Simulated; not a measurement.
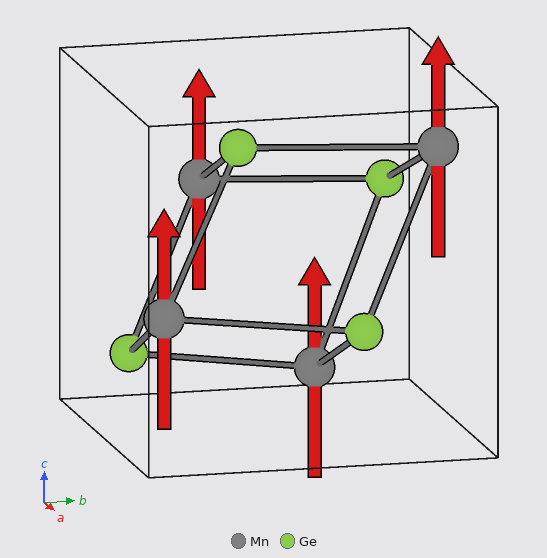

An orthographic ball-and-stick view of the structure, slightly off an axis. The lines enclose the simulation cell; boundary atoms appear with their images. Arrows are the site magnetic moments above 0.25 μB; longer means larger, and red and blue are up and down (without spin-orbit coupling the axis itself is arbitrary).

This is the state reached for MnGe. Electronic-structure method: unnamed code, DFT PBE, scalar-relativistic, plane waves, PAW. Parameters: plane waves up to 420 eV, k-point mesh 8×8×8, Gaussian smearing of 0.1 eV, collinear spins.

Characterise the magnetic order.

Ferromagnetic (within this cell). Site moments: 4 Mn +2.1 μB. The net spin moment of the whole cell is 8.0 μB, including what lies between the atoms and on sites without an arrow.

The cell started as a structure listed in the Materials Project. Earlier steps of the study may have refined or changed the cell and positions. A calculation with the program used it as input.

The run behind this (8 atoms in its input, 2 SCF iterations) took 4.2 min (wall time) on 2 threads of Arm Neoverse V1, with a peak memory of 1.1 GiB. The host was shared, and the program was a development build.
